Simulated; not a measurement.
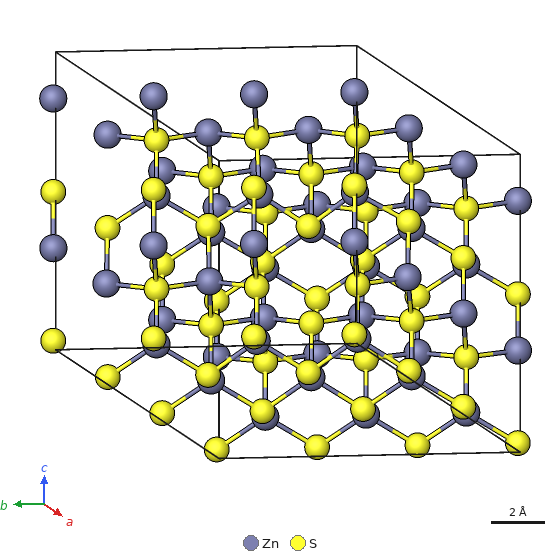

The crystal in a ball-and-stick representation, seen from a general direction. Lines trace the edges of the supercell. The host is ZnS, in a cell of 72 sites, and the cell carries a charge of -1.

**How does this supercell depart from the perfect host?**

A zinc vacancy. Around the empty site lie four S at about 2.3 to 2.4 Å.

Calculation details: DFT PBE, scalar-relativistic, plane waves, PAW; a kinetic-energy cutoff of 420 eV, a 1×1×1 sampling of the Brillouin zone, Gaussian smearing of 0.01 eV, collinear spins.

**Does the defective cell carry a moment?**

Yes, a net moment of 1.0 μB per cell in this solution, though bands are partly filled on the k-mesh, so it needn't be a moment of the defect.

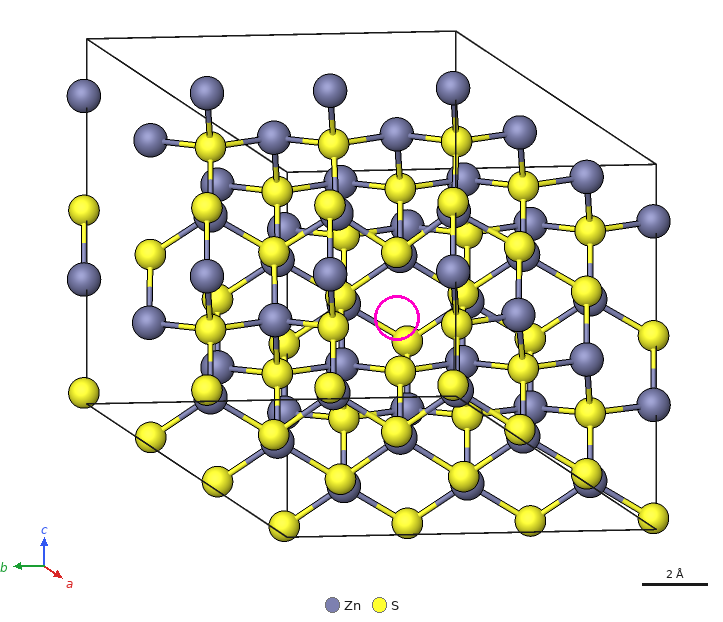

The same cell with a ring at the defect's site.

The atoms were relaxed in the host's cell with the program, DFT PBE, scalar-relativistic, plane waves, PAW.

Timing: the PBE relaxation behind this (71 atoms in its input) took 82 s (wall time) on 4 threads of Arm Neoverse V2, with a peak memory of 3.1 GiB. The machine was shared, so the time is rough. The program was a development build.
